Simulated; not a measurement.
**GaN: single-point calculation (part 2 of 2)**

GaN (slab, 10 atoms in the cell); DFT PBEsol, scalar-relativistic, plane waves, PAW, no spin polarisation; cutoff 420 eV, 9×9×1 k-mesh, Gaussian smearing of 0.05 eV. The structure derives from a Materials Project entry. It belongs to a series of runs on one base structure; here: vacuum: 22.

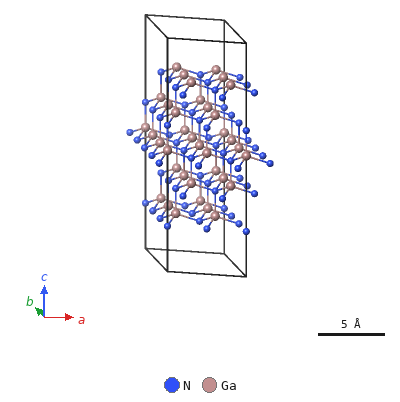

Figure 1. The structure (ball-and-stick view of the 2 × 3 repeat of the cell, with the vacuum cut short, seen slightly off an axis; bonded neighbours outside the cell are drawn too).

**Output, continued**
```
--- Per-component energies (eV) ---
  E_band       = -930.028481
  E_kinetic    = 1227.270295
  E_local      = -182194.051965  (includes V_loc(G=0)·N_el)
  E_nonlocal   = 2375.901993
  E_hartree    = 90253.644062
  E_xc         = -635.719733
  E_vxc        = -665.447968  (∫ρ·V_xc dr)
  E_paw        = -10376.136490  (= ΣΔE_a)
  E_vpaw       = -2179.728436  (= ΣTr[D̂ρ^β])
  E_aug_tail   = 0.000401  (compensation charges beyond the density's cutoff)
  E_efield     = 0.007751  (sawtooth field / dipole correction)
  E_vefield    = -1.262782  (∫n·V_field dr)
  E_ewald      = 78734.180163
  E_core_change = 4.455383  (= ΣΔE_core)
  E_smearing   = -0.020212  (= −TS)
  E_closure    = 0.000000  (closes the sum)
  Σ components = -20610.468352   (vs F -20610.468352, Δ=0.00e0)
--- Forces (eV/Å), atoms counted from 1 ---
  atom   1  N      0.00000000    -0.00000000     1.49804312
  atom   2  Ga     0.00000000     0.00000000    -2.05698812
  atom   3  N      0.00000000    -0.00000000     0.91453111
  atom   4  Ga     0.00000000     0.00000000    -0.66285839
  atom   5  N      0.00000000    -0.00000000     0.60014775
  atom   6  Ga     0.00000000     0.00000000    -0.59463352
  atom   7  N     -0.00000000    -0.00000000     0.51322515
  atom   8  Ga    -0.00000000    -0.00000000    -0.76833173
  atom   9  N     -0.00000000    -0.00000000     0.43886674
  atom  10  Ga     0.00000000     0.00000000     0.11802560
  max |Σ_I F_I| component: 2.77e-5 eV/Å
--- Stress (GPa, compression-positive) ---
       -0.738920       0.000000       0.000000
        0.000000      -0.738920       0.000000
        0.000000      -0.000000       1.054625
  P = ⅓ Tr σ = -0.1411 GPa (-1.411 kbar)
--- Band table (eV; the first three rows and the last of 12) ---
  k-point 0: bands = ["-17.0796", "-16.4507", "-15.8733", "-15.2261", "-15.1224", "-15.1224", "-14.9863", "-14.9241", "-14.9241", "-14.5485", "-14.5485", "-14.3040", "-14.3040", "-14.1562", "-13.9597", "-13.9597", "-13.8054", "-13.7095", "-13.7095", "-13.4899", "-13.3822", "-13.3822", "-13.1301", "-13.1301", "-12.7951", "-12.4606", "-12.4606", "-12.1966", "-12.1966", "-11.5169", "-7.5835", "-5.9496", "-4.2147", "-2.3598", "-2.1669", "-2.1669", "-1.5154", "-1.5154", "-0.9328", "-0.9328", "-0.4944", "-0.3027", "-0.3027", "0.3644", "0.9779", "0.9779", "2.0901", "2.9712", "3.3937", "4.1039", "4.7168", "5.3400", "5.6406", "6.9559", "7.6750"]
  k-point 1: bands = ["-16.9892", "-16.3746", "-15.7972", "-15.1576", "-15.1248", "-15.1058", "-14.9630", "-14.9197", "-14.9003", "-14.5295", "-14.5276", "-14.3320", "-14.3036", "-14.0905", "-13.9386", "-13.9341", "-13.7444", "-13.7316", "-13.7093", "-13.4338", "-13.3608", "-13.3461", "-13.1510", "-13.1301", "-12.7152", "-12.4384", "-12.4350", "-12.2137", "-12.1973", "-11.4263", "-7.4255", "-5.8498", "-4.2479", "-3.0342", "-2.6288", "-2.3852", "-2.0199", "-1.7434", "-1.7080", "-1.1321", "-1.1188", "-0.4729", "-0.0604", "0.1811", "0.4534", "0.8061", "2.6165", "3.5154", "4.0155", "4.7317", "4.9559", "5.8476", "5.9273", "7.0283", "7.3921"]
  k-point 2: bands = ["-16.7871", "-16.2002", "-15.6220", "-15.1067", "-15.0722", "-15.0005", "-14.9678", "-14.8992", "-14.7749", "-14.4791", "-14.4400", "-14.3488", "-14.2968", "-13.9831", "-13.8889", "-13.8172", "-13.7298", "-13.7035", "-13.6166", "-13.3532", "-13.3104", "-13.2101", "-13.1251", "-13.1160", "-12.5471", "-12.3850", "-12.2879", "-12.2316", "-12.1951", "-11.1636", "-7.0265", "-5.7840", "-4.9442", "-4.1399", "-3.8883", "-3.1090", "-2.8862", "-2.7754", "-2.1635", "-1.8720", "-1.5563", "-1.0869", "-0.8796", "0.2567", "0.3969", "0.4816", "3.3608", "4.1874", "4.7880", "5.3122", "5.6036", "6.2928", "6.5078", "6.8050", "7.0924"]
  k-point 11: bands = ["-16.4952", "-15.9204", "-15.3405", "-15.0897", "-14.9973", "-14.9609", "-14.8782", "-14.7442", "-14.5306", "-14.4790", "-14.3627", "-14.3103", "-13.9284", "-13.8845", "-13.7697", "-13.7219", "-13.4784", "-13.3454", "-13.3034", "-13.1896", "-13.1442", "-12.9085", "-12.4985", "-12.3620", "-12.3612", "-12.2572", "-12.2210", "-11.7804", "-11.1292", "-10.1082", "-7.4277", "-7.0423", "-6.5275", "-5.8991", "-5.6845", "-5.0003", "-4.8938", "-4.4039", "-4.0551", "-3.5249", "-3.0083", "-2.9005", "-2.0708", "-1.6112", "0.5161", "1.3822", "4.4894", "5.0748", "5.2879", "5.8831", "6.2182", "6.7294", "7.0806", "7.7762", "7.7787"]
```

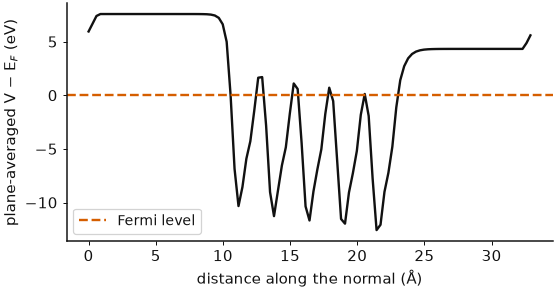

Figure 2. Plane average of the electrostatic potential energy of an electron across the cell, from the Fermi level. The vacuum level lies 4.33 eV above the Fermi level on the upper side and 7.58 eV on the lower.

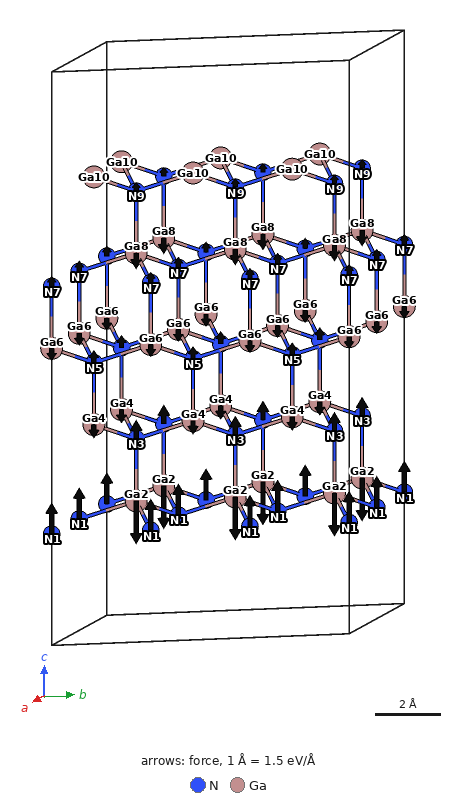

Figure 3. Forces on the atoms as black arrows (ball-and-stick view of the 2 × 3 repeat of the cell, with the vacuum cut short, seen slightly off an axis; atoms are numbered from 1 in the order of the input); the smallest are left out. The largest act on Ga2 (2.06 eV/Å); N1 (1.50 eV/Å); N3 (0.91 eV/Å); Ga8 (0.77 eV/Å), among others. The geometry is not a stationary point of this energy.

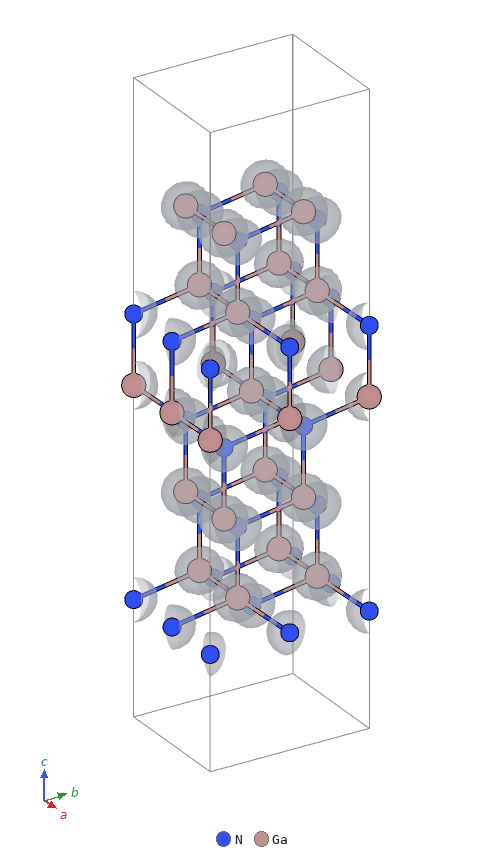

Figure 4. Isosurface of the valence electron density at 1.5 e/Å³ (grey), seen slightly off an axis. Sticks mark near contacts. At this value the density breaks into separate islands; it holds about 60 % of the electrons treated as valence (semicore included). It is pinched off along the Ga–N (1.95 Å) contacts. On the grid the lowest density along these lines, outside the cores, is 0.73 e/Å³ (Ga–N, 1.95 Å). The plotted fields are those of the smooth pseudo-waves, so they aren't physical inside the PAW spheres.

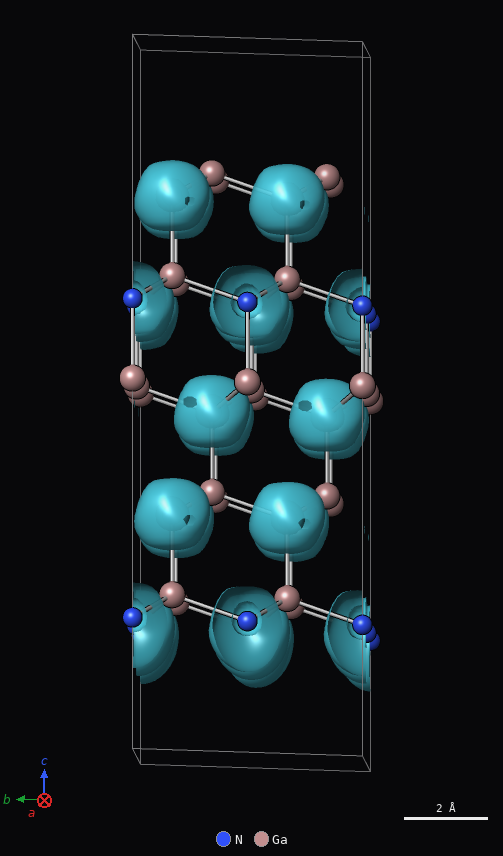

Figure 5. Isosurface of the electron localisation function at 0.65 (cyan), seen at an oblique angle. Core shells and regions of very low density are left out. Sticks mark near contacts. Counts are for one cell; the picture repeats the cell along the surface.  Values along some short contacts: Ga–N (1.95 Å): the ELF is about 0.50 at the midpoint.

The run was set up as follows.

**Input**
```yaml
crystal:
  lattice:
    - [3.1807290383, 0.0, 0.0]
    - [-1.5903645192, 2.7545921497, 0.0]
    - [0.0, 0.0, 33.0374811347]
  atoms:
    - { symbol: "N", position: [0.0, 0.0, 0.3329551655] }
    - { symbol: Ga, position: [0.3333333333, 0.6666666667, 0.352607499] }
    - { symbol: "N", position: [0.3333333333, 0.6666666667, 0.4115644994] }
    - { symbol: Ga, position: [0.6666666667, 0.3333333333, 0.4312168329] }
    - { symbol: "N", position: [0.6666666667, 0.3333333333, 0.4901738333] }
    - { symbol: Ga, position: [0.0, 0.0, 0.5098261667] }
    - { symbol: "N", position: [0.0, 0.0, 0.5687831671] }
    - { symbol: Ga, position: [0.3333333333, 0.6666666667, 0.5884355006] }
    - { symbol: "N", position: [0.3333333333, 0.6666666667, 0.647392501] }
    - { symbol: Ga, position: [0.6666666667, 0.3333333333, 0.6670448345] }
basis:
  ecutwfc: 420
kpoints:
  mp_grid: { grid: [9, 9, 1] }
hamiltonian:
  xc: pbesol
scf:
  occupations: { method: gaussian, width: 0.05 }
output:
  forces: true
  stress: true
  eigenvalues: true
  write_density: true
  write_potential: true
  elf: true
  volumetric_format: npy
efield:
  axis: 3
  dipole_correction: true
  ramp_width: 0.04
```

Launch command:
```bash
dft run input.yaml --threads 1 --pin off --max-ram 2560MiB --backend cpu --events-out ev --progress --plain --runs-dir out
```

**Summary**

- outcome: converged
- electrons treated: 90
- free energy: −20610.4684 eV
- work function, top face: 4.33 eV
- work function, bottom face: 7.58 eV
- Fermi energy: 0.546 eV
- gap on the k-point mesh: none (metallic)
- work function (upper face): 4.33 eV
- largest force (length of the vector): 2.057 eV/Å
- hardware: 1 thread of Intel Xeon @ 2.50GHz (Skylake/Cascade Lake), 189 GiB of memory available, shared host
- wall time: 78 s
- peak memory: 0.53 GiB

The program warns: the exchange-correlation potential is rough where the density is thin.
